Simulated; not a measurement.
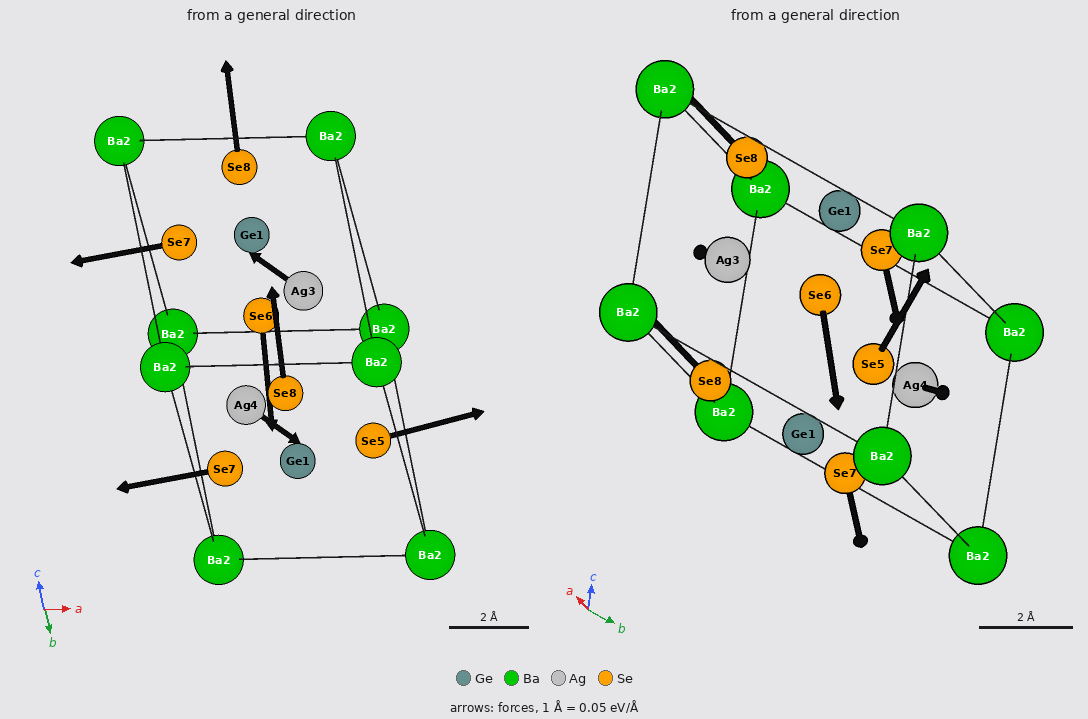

Structure drawing (spheres-only), viewed from two general directions. One simulation cell is outlined, and atoms on its boundary appear in each equivalent place. The arrows are the computed forces on the atoms.

System: BaAg$_{2}$GeSe$_{4}$. Setup: unnamed code, DFT, PAW plane waves, r2SCAN, spin-orbit; plane-wave cutoff 500 eV, a 4×4×5 sampling of the Brillouin zone, Fermi-Dirac smearing of 0.1 eV, no moments seeded, so the run stays non-magnetic, spinor wavefunctions.

> Are the atoms in equilibrium?

No. The atoms still feel forces of up to about 0.13 eV/Å, above a usual threshold of 0.01 to 0.03 eV/Å.

> Which atom is pushed hardest?

All Se atoms, about 0.13 eV/Å.

Provenance: a structure as deposited in the Crystallography Open Database, scaled to 99.6 % of the listed volume; not relaxed. It was the input of a calculation with the program.

The run behind this (8 atoms in its input) took 3.8 min of wall time on 4 threads (processor not recorded). The program was a development build.
